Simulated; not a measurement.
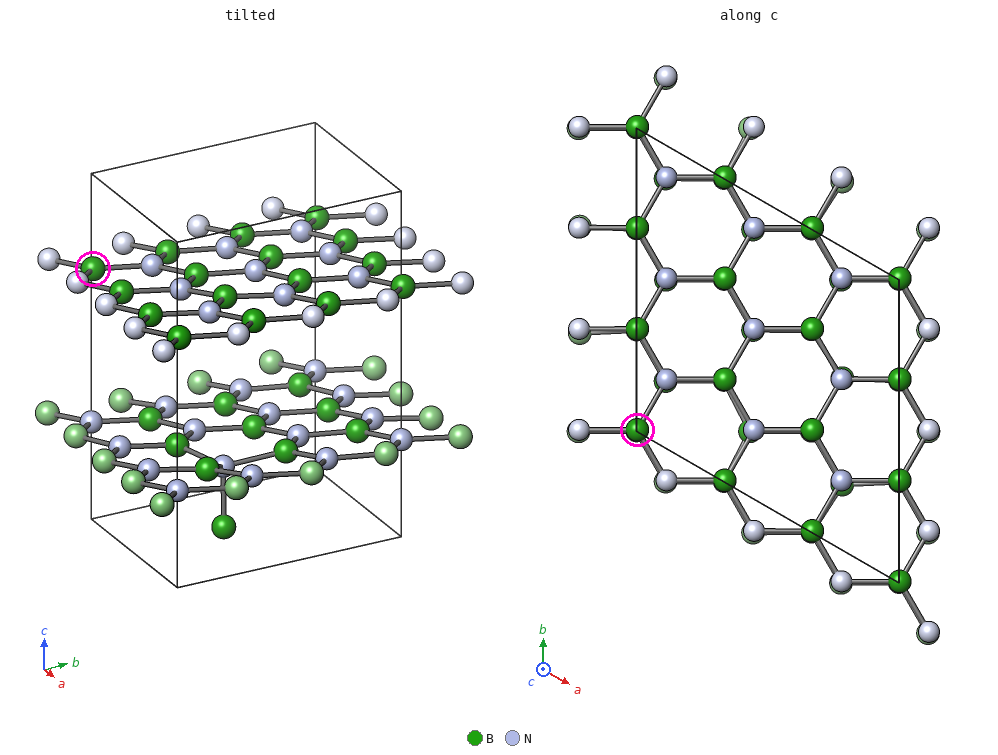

Ball-and-stick model, viewed slightly off an axis and along the c axis. The edges of the simulation cell are marked. Atoms of adjacent cells appear where they bond to atoms in the box, in fainter colours.

The box has a = 7.54 Å, b = 7.54 Å, c = 8.34 Å, α = 90.00°, β = 90.00°, γ = 120.00°.

The bonds drawn are B–N up to 1.80 Å (cut-off distances).

The composition is B19N18.

### Describe the bonded network.

The contacts within bonding distance build BN and B10N9 layers parallel to (001).

### Give the element and the coordination of the marked atom.

It is a boron atom, bonded to three N in a trigonal planar arrangement at about 1.5 Å.

Provenance: a structure listed in the Materials Project, repeated into a supercell with a point defect put in. The atoms were relaxed in a fixed cell with DFT PBE, scalar-relativistic, plane waves, PAW.

Timing: a run of the PBE relaxation behind this (37 atoms in its input) needed 93 s of wall time on 4 threads of Intel Xeon 6975P-C (Granite Rapids), with a peak memory of 1.7 GiB. The host was shared, so the time is rough. The program was a development build.
